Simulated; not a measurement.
## Geometry relaxation of Ir (part 1 of 2)

- system: Ir (slab, 4 atoms in the cell)
- method: DFT, r2SCAN, plane waves, PAW, Ueff = 4 eV on Ir d, no spin polarisation

The structure derives from an entry of the Crystallography Open Database. The input holds or restrains some coordinates.

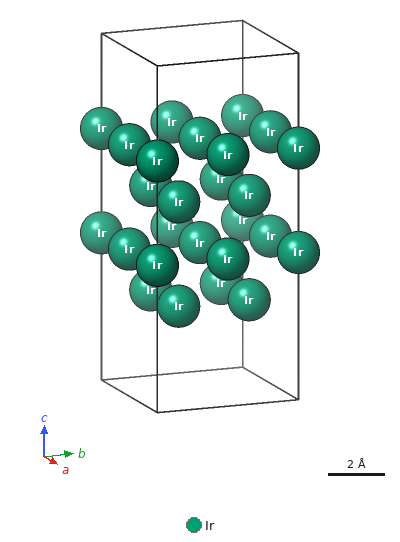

The structure as given in the input (spheres-only view of the 2 × 2 repeat of the cell, with the vacuum cut short, seen slightly off an axis). An atom can appear more than once, as a periodic image.

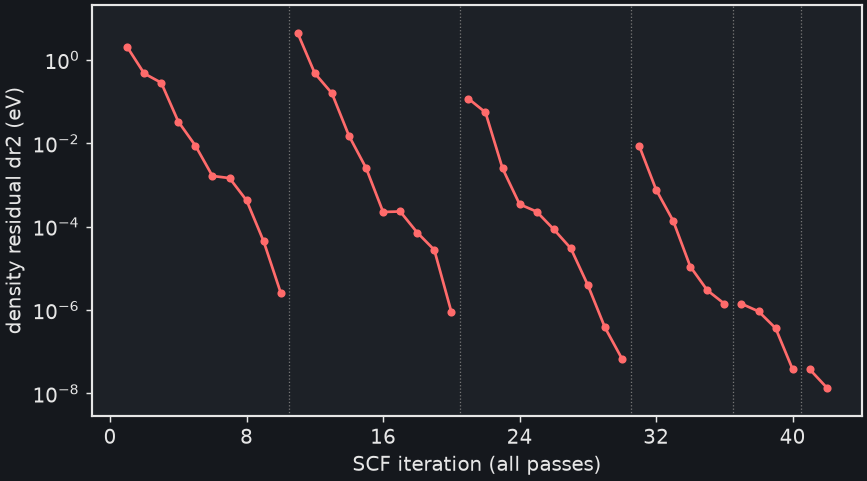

Convergence of the self-consistent field: density residual dr2 against the SCF iteration. Dotted lines part the SCF passes that the log prints in full.

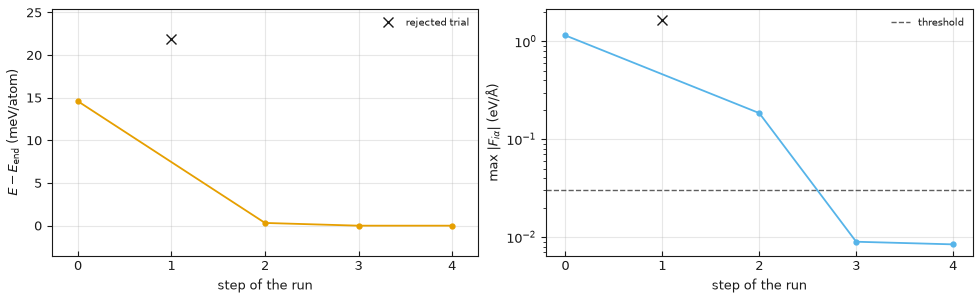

Progress of the restrained relaxation, step by step (the first geometry is step 0 here and step 1 in the log).

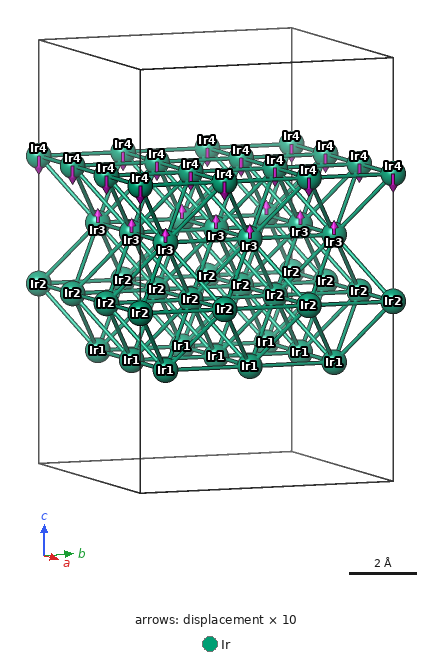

The starting structure with the displacements as pink arrows, magnified 10 times (ball-and-stick view of the 3 × 3 repeat of the cell, with the vacuum cut short, seen slightly off an axis). The largest move is that of Ir4, 0.059 Å. The lattice vectors keep their values. Among the contacts that change: Ir3–Ir4 2.718 → 2.646 Å, Ir2–Ir3 2.718 → 2.751 Å. After 4 geometry steps the energy has fallen by 14.6 meV per atom. The largest force component left free by the constraints goes from 1.2 to 0.0084 eV/Å. The line search rejected the trial step at point 1 (counted from 0) and went back. (Atoms are counted from 1 in the order of the input.)

These pictures come from the run below.

### Input
```yaml
crystal:
  lattice:
    - [2.7182807111, 0.0, 0.0]
    - [0.0, 2.7182807111, 0.0]
    - [0.0, 0.0, 22.766344172]
  atoms:
    - { symbol: Ir, position: [0.5, 0.5, 0.3733581437] }
    - { symbol: Ir, position: [0.0, 0.0, 0.4577860479] }
    - { symbol: Ir, position: [0.5, 0.5, 0.5422139521] }
    - { symbol: Ir, position: [0.0, 0.0, 0.6266418563] }
kpoints:
  mp_grid: { grid: [11, 11, 1] }
hamiltonian:
  xc: r2scan
  hubbard: { sites: [{ species: Ir, l: d, u_eff: 4.0 }], double_counting: amf }
scf:
  occupations: { method: gaussian, width: 0.1 }
output:
  forces: true
  eigenvalues: true
relax:
  adjacent_minimum: "off"
  f_tol: 0.03
  max_steps: 70
  constraints: [{ sites: [0, 1] }]
efield:
  axis: 3
  dipole_correction: true
  ramp_width: 0.04
accuracy: low
```

Command:
```bash
dft run input.yaml --threads 2 --pin off --max-ram 5120MiB --backend cpu --events-out ev --progress --plain --runs-dir out
```

### Log
```
settings of this run that can trade accuracy for cost: accuracy: low. Do not mix this run's numbers with those of runs without the same settings; the input reference describes each key
The last accepted step is kept in [file] (removed where the run ends without a failure and the disk answers)
Ir: projections on atomic orbitals take those of the free atom [Kr 4d10 4f14] 5s2 5p6 5d7 6s2, of charge +0.00 (hamiltonian.pseudopotentials.projection_atoms); the dataset's partial waves leave at most 8.4e-5 of an orbital's norm unspanned inside its sphere
Engine: dft, x86_64-unknown-linux-gnu
Pseudopotentials: kind: paw
Pseudopotential: Ir, paw, valence charge 17, recommended cutoff 500 eV (meta_gga), Ir.paw
Functional definition: r2SCAN
  parameter k0 = 0.174
  parameter k1 = 0.065
  parameter a1 = 4.9479
  exchange = r2scan_x(k0 = k0, k1 = k1, a1 = a1)
  correlation = r2scan_c
Crystal: 4 atoms, lattice volume = 168.222 Å³
Basis set: ecut = 500 eV, 4151 PW (Γ), exchange–correlation on 60×60×540 points (27 copies of the dense FFT grid, shifted against one another)
Bands: 41, of which v1, the nominal top of the filled ones, is band 34 counted from 1 (33 counted from 0)
Symmetry: 8 space group operations
k-points: 21 of 121
Non-local potential: Ir, projectors of the file, l = 0: 3, l = 1: 2, l = 2: 2, l = 3: 1
PAW form: soft (Blöchl's): semilocal exchange-correlation on the pseudo side does not see the compensation charge
PAW frozen core: Ir, regenerated for the run's functional (the file was generated under x = pbe(κ = 0.804, μ = 0.2195149727645171), c = pbe(β = 0.06672455060314922))
PAW one-centre angular grid: Ir, 590 points (default); XC on 160 Gauss nodes
Initial density: superposition of atomic densities (neutral atoms: chi_scale 0, normalization atom)
Initial wavefunctions: pseudopotential atomic-orbital guess
Functional: x = r2scan, c = r2scan; τ floored in thin density (d = 2e-4 eV/Å³)
iter 1 solved again at ethr=3.02e-3 eV; its pass at ethr=3.10e-3 eV (dr2=2.06e0 eV) is discarded
SCF iter   1: F=—  HF=-47791.994090 eV  |F-HF|=—  |Δ(HF+E_count)|=         —  Δρ=2.80e-2  dr2=2.06e0  dr2_τ=1.61e-1  ethr=3.02e-3  p=0.000 e·Å  D=1.83e-13 V/Å  ΔV_dip=-0.00 eV  dr2_dipole=1.89e-10  V_vac-E_F(+/−)=6.97/6.97 eV  ⟨swp⟩=1.0  Hψ=4900  notcnv=0
efield: sawtooth ramp at fractional position 0.9800 (placed from the atoms, in the widest stretch of the axis that holds none; the zero of the levels goes with the place), width 0.0400; the density the first Hamiltonian is built on has a dipole p = 0.000 e·Å; the dipole correction subtracts the counter field D = 1.83e-13 V/Å, which shifts the + side's vacuum level by -0.00 eV against the − side's; the planar-averaged density in the ramp window peaks in size at 1.3e-5 e/Å³
preconditioner: auto → LDOS  [metal: Δε(μ)=0.033 eV  Ē_g=6.410 eV  σ=0.100 eV  W_gap=0.18  n_scr=28 (ndim 8)  ℏωp=17.2 eV  f_vac=0.584  D(μ)=5.69/eV (n_scr^D=44)  β→1.0]
SCF iter   2: F=—  HF=-47791.917837 eV  |F-HF|=—  |Δ(HF+E_count)|=   7.63e-2  Δρ=1.28e-2  dr2=4.75e-1  dr2_τ=8.12e-2  ethr=3.02e-3  p=-0.000 e·Å  D=-5.16e-6 V/Å  ΔV_dip=0.00 eV  dr2_dipole=2.46e-9  V_vac-E_F(+/−)=6.11/6.11 eV  ⟨swp⟩=2.2  Hψ=1361  notcnv=0
SCF iter   3: F=—  HF=-47792.004304 eV  |F-HF|=—  |Δ(HF+E_count)|=   8.65e-2  Δρ=1.02e-2  dr2=2.84e-1  dr2_τ=7.27e-3  ethr=6.99e-4  p=0.000 e·Å  D=8.41e-6 V/Å  ΔV_dip=-0.00 eV  dr2_dipole=9.56e-9  V_vac-E_F(+/−)=5.89/5.89 eV  ⟨swp⟩=1.9  Hψ=1087  notcnv=0  defer=22
SCF iter   4: F=—  HF=-47792.013824 eV  |F-HF|=—  |Δ(HF+E_count)|=   9.52e-3  Δρ=5.85e-3  dr2=3.32e-2  dr2_τ=4.33e-3  ethr=4.17e-4  p=-0.000 e·Å  D=-1.75e-6 V/Å  ΔV_dip=0.00 eV  dr2_dipole=3.11e-9  V_vac-E_F(+/−)=5.73/5.73 eV  ⟨swp⟩=2.2  Hψ=1275  notcnv=0  defer=22
SCF iter   5: F=—  HF=-47792.015896 eV  |F-HF|=—  |Δ(HF+E_count)|=   2.07e-3  Δρ=2.58e-3  dr2=8.82e-3  dr2_τ=1.01e-3  ethr=4.88e-5  p=-0.000 e·Å  D=-4.49e-6 V/Å  ΔV_dip=0.00 eV  dr2_dipole=9.93e-11  V_vac-E_F(+/−)=5.70/5.70 eV  ⟨swp⟩=2.2  Hψ=1393  notcnv=0  defer=23
SCF iter   6: F=—  HF=-47792.017679 eV  |F-HF|=—  |Δ(HF+E_count)|=   1.78e-3  Δρ=1.51e-3  dr2=1.65e-3  dr2_τ=1.73e-4  ethr=1.30e-5  p=-0.000 e·Å  D=-5.04e-6 V/Å  ΔV_dip=0.00 eV  dr2_dipole=8.29e-10  V_vac-E_F(+/−)=5.71/5.71 eV  ⟨swp⟩=2.4  Hψ=1374  notcnv=0  defer=23
SCF iter   7: F=—  HF=-47792.018559 eV  |F-HF|=—  |Δ(HF+E_count)|=   8.80e-4  Δρ=1.44e-3  dr2=1.47e-3  dr2_τ=8.81e-5  ethr=2.42e-6  p=0.000 e·Å  D=2.20e-8 V/Å  ΔV_dip=-0.00 eV  dr2_dipole=2.08e-12  V_vac-E_F(+/−)=5.73/5.73 eV  ⟨swp⟩=2.0  Hψ=1171  notcnv=0  defer=23
SCF iter   8: F=—  HF=-47792.019018 eV  |F-HF|=—  |Δ(HF+E_count)|=   4.59e-4  Δρ=7.11e-4  dr2=4.28e-4  dr2_τ=6.05e-5  ethr=2.16e-6  p=-0.000 e·Å  D=-5.48e-6 V/Å  ΔV_dip=0.00 eV  dr2_dipole=1.13e-9  V_vac-E_F(+/−)=5.74/5.74 eV  ⟨swp⟩=2.0  Hψ=1527  notcnv=0  defer=23
SCF iter   9: F=—  HF=-47792.019083 eV  |F-HF|=—  |Δ(HF+E_count)|=   6.53e-5  Δρ=2.48e-4  dr2=4.47e-5  dr2_τ=4.27e-6  ethr=6.30e-7  p=-0.000 e·Å  D=-3.17e-6 V/Å  ΔV_dip=0.00 eV  dr2_dipole=2.11e-10  V_vac-E_F(+/−)=5.75/5.75 eV  ⟨swp⟩=2.0  Hψ=1339  notcnv=0  defer=25
SCF iter  10: F=-47792.019110 eV  HF=-47792.019108 eV  |F-HF|=1.77e-6  |Δ(HF+E_count)|=   2.51e-5  Δρ=6.25e-5  dr2=2.61e-6  dr2_τ=4.77e-7  ethr=3.31e-8  p=-0.000 e·Å  D=-5.80e-7 V/Å  ΔV_dip=0.00 eV  dr2_dipole=5.86e-12  V_vac-E_F(+/−)=5.75/5.75 eV  ⟨swp⟩=12.5  Hψ=4106  notcnv=0
SCF 1 converged in 10 iterations: F = -47792.019110 eV  dr2 = 2.61e-6
  greatest PAW one-centre occupation: 1.001 electrons in one spin orbital (limit 2), on the Ir atom at site 0 (counted from 0), in its partial waves of l = 1
relax step   1: F+E_penalty+E_count = -47792.01911026 eV  Δ(F+E_penalty+E_count) = +0.000e0 eV  max|allowed force component| = 1.153e0 eV/Å  Δτ_max = 0.0000 Å  (10 SCF iters, dr2 threshold 2.25e-5 eV, accepted)
Initial density: handed on by an earlier stage of this run
Initial wavefunctions: those handed on with the density
SCF iter   1: F=—  HF=-47791.112364 eV  |F-HF|=—  |Δ(HF+E_count)|=         —  Δρ=1.66e-2  dr2=4.35e0  dr2_τ=6.15e0  ethr=3.10e-3  p=0.000 e·Å  D=1.23e-7 V/Å  ΔV_dip=-0.00 eV  dr2_dipole=1.77e0  V_vac-E_F(+/−)=5.61/5.61 eV  ⟨swp⟩=4.7  Hψ=2297  notcnv=0  defer=19
efield: sawtooth ramp at fractional position 0.9800 (handed on by an earlier solve), width 0.0400; the density the first Hamiltonian is built on has a dipole p = 0.000 e·Å; the dipole correction subtracts the counter field D = 1.23e-7 V/Å, which shifts the + side's vacuum level by -0.00 eV against the − side's; the planar-averaged density in the ramp window peaks in size at 6.5e-6 e/Å³
preconditioner: auto → LDOS  [metal: Δε(μ)=0.046 eV  Ē_g=6.559 eV  σ=0.100 eV  W_gap=0.24  n_scr=28 (ndim 8)  ℏωp=17.2 eV  f_vac=0.595  D(μ)=5.29/eV (n_scr^D=36)  β→1.0]
SCF iter   2: F=—  HF=-47791.960763 eV  |F-HF|=—  |Δ(HF+E_count)|=   8.48e-1  Δρ=6.19e-3  dr2=4.77e-1  dr2_τ=6.19e-2  ethr=3.10e-3  p=0.012 e·Å  D=1.26e-2 V/Å  ΔV_dip=-0.29 eV  dr2_dipole=1.84e-1  V_vac-E_F(+/−)=5.52/5.81 eV  ⟨swp⟩=2.1  Hψ=1176  notcnv=0  defer=25
SCF iter   3: F=—  HF=-47791.988369 eV  |F-HF|=—  |Δ(HF+E_count)|=   2.76e-2  Δρ=4.02e-3  dr2=1.59e-1  dr2_τ=2.52e-3  ethr=7.01e-4  p=0.007 e·Å  D=7.79e-3 V/Å  ΔV_dip=-0.18 eV  dr2_dipole=6.15e-2  V_vac-E_F(+/−)=5.63/5.81 eV  ⟨swp⟩=1.8  Hψ=1041  notcnv=0  defer=25
SCF iter   4: F=—  HF=-47791.988888 eV  |F-HF|=—  |Δ(HF+E_count)|=   5.19e-4  Δρ=2.15e-3  dr2=1.52e-2  dr2_τ=1.91e-4  ethr=2.34e-4  p=0.003 e·Å  D=3.26e-3 V/Å  ΔV_dip=-0.07 eV  dr2_dipole=5.24e-3  V_vac-E_F(+/−)=5.74/5.82 eV  ⟨swp⟩=1.8  Hψ=912  notcnv=0  defer=25
SCF iter   5: F=—  HF=-47791.989240 eV  |F-HF|=—  |Δ(HF+E_count)|=   3.52e-4  Δρ=8.04e-4  dr2=2.57e-3  dr2_τ=1.61e-4  ethr=2.23e-5  p=-0.001 e·Å  D=-1.17e-3 V/Å  ΔV_dip=0.03 eV  dr2_dipole=9.08e-4  V_vac-E_F(+/−)=5.87/5.84 eV  ⟨swp⟩=2.1  Hψ=1290  notcnv=0  defer=25
SCF iter   6: F=—  HF=-47791.989604 eV  |F-HF|=—  |Δ(HF+E_count)|=   3.64e-4  Δρ=6.27e-4  dr2=2.26e-4  dr2_τ=4.35e-5  ethr=3.78e-6  p=0.000 e·Å  D=2.09e-4 V/Å  ΔV_dip=-0.00 eV  dr2_dipole=2.88e-6  V_vac-E_F(+/−)=5.83/5.83 eV  ⟨swp⟩=1.9  Hψ=1151  notcnv=0  defer=25
SCF iter   7: F=—  HF=-47791.989699 eV  |F-HF|=—  |Δ(HF+E_count)|=   9.48e-5  Δρ=5.50e-4  dr2=2.32e-4  dr2_τ=1.21e-5  ethr=3.33e-7  p=0.000 e·Å  D=1.61e-4 V/Å  ΔV_dip=-0.00 eV  dr2_dipole=2.79e-5  V_vac-E_F(+/−)=5.83/5.83 eV  ⟨swp⟩=2.0  Hψ=1189  notcnv=0  defer=25
SCF iter   8: F=—  HF=-47791.989751 eV  |F-HF|=—  |Δ(HF+E_count)|=   5.22e-5  Δρ=2.94e-4  dr2=7.25e-5  dr2_τ=1.21e-5  ethr=1.22e-7  p=0.000 e·Å  D=2.57e-4 V/Å  ΔV_dip=-0.01 eV  dr2_dipole=2.74e-6  V_vac-E_F(+/−)=5.83/5.84 eV  ⟨swp⟩=11.8  Hψ=4765  notcnv=0
SCF iter   9: F=—  HF=-47791.989760 eV  |F-HF|=—  |Δ(HF+E_count)|=   9.30e-6  Δρ=1.07e-4  dr2=2.78e-5  dr2_τ=3.75e-6  ethr=1.07e-7  p=0.000 e·Å  D=2.60e-4 V/Å  ΔV_dip=-0.01 eV  dr2_dipole=4.44e-6  V_vac-E_F(+/−)=5.83/5.84 eV  ⟨swp⟩=8.6  Hψ=3723  notcnv=0
SCF iter  10: F=-47791.989773 eV  HF=-47791.989771 eV  |F-HF|=2.08e-6  |Δ(HF+E_count)|=   1.09e-5  Δρ=3.96e-5  dr2=9.04e-7  dr2_τ=4.54e-7  ethr=4.09e-8  p=0.000 e·Å  D=2.92e-4 V/Å  ΔV_dip=-0.01 eV  dr2_dipole=4.38e-8  V_vac-E_F(+/−)=5.83/5.84 eV  ⟨swp⟩=7.1  Hψ=2995  notcnv=0
SCF 2 converged in 10 iterations: F = -47791.989773 eV  dr2 = 9.04e-7
  greatest PAW one-centre occupation: 1.001 electrons in one spin orbital (limit 2), on the Ir atom at site 3 (counted from 0), in its partial waves of l = 1
relax step   2: F+E_penalty+E_count = -47791.98977298 eV  Δ(F+E_penalty+E_count) = +2.934e-2 eV  max|allowed force component| = 1.656e0 eV/Å  Δτ_max = 0.1708 Å  (10 SCF iters, dr2 threshold 8.31e-5 eV, rejected (line search))
iter 1 solved again at ethr=1.35e-4 eV; its pass at ethr=3.10e-3 eV (dr2=9.21e-2 eV) is discarded
```
